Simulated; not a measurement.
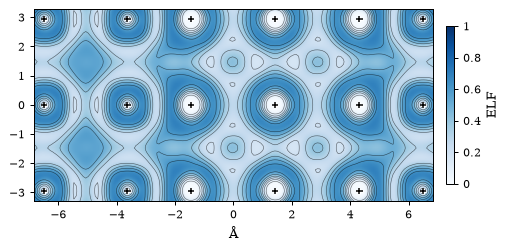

The electron localisation function on a plane through atoms (crosses mark nuclei in the plane).

Level of theory: DFT, PAW plane waves, PBE.

Candidates:
A. BaTiO₃, a = 3.96 Å, b = 3.96 Å, c = 3.96 Å, α = 90.00°, β = 90.00°, γ = 90.00°. Space group Pm-3m; built by placing these elements on a known structure type; computed pressure about 8 GPa in this cell; computed without spin polarisation.
B. Tl₃AsS₃, a = 9.57 Å, b = 9.57 Å, c = 6.99 Å, α = 90.00°, β = 90.00°, γ = 120.00°. Space group R3m; not relaxed (largest force 0.8 eV/Å); computed pressure about 3 GPa in this cell.
C. B₃Ru₂, a = 2.94 Å, b = 2.94 Å, c = 12.99 Å, α = 90.00°, β = 90.00°, γ = 120.00°. Space group P6₃/mmc; not relaxed (largest force 0.6 eV/Å); computed pressure about −9 GPa in this cell; computed without spin polarisation.

### Which system is this?

Candidate C: B₃Ru₂ on the (11̄0) plane of the conventional cell, which holds Ru and B. B–Ru (2.18 Å): the ELF peaks at about 0.65 in the valence shell of B, 0.7 Å from its nucleus, and is about 0.25 at the midpoint.

Timing: 3 timed runs behind this (inputs of 5 to 10 atoms) took 36 s to 1.9 min of wall time each, on one thread (processor not recorded). The program was a development build.
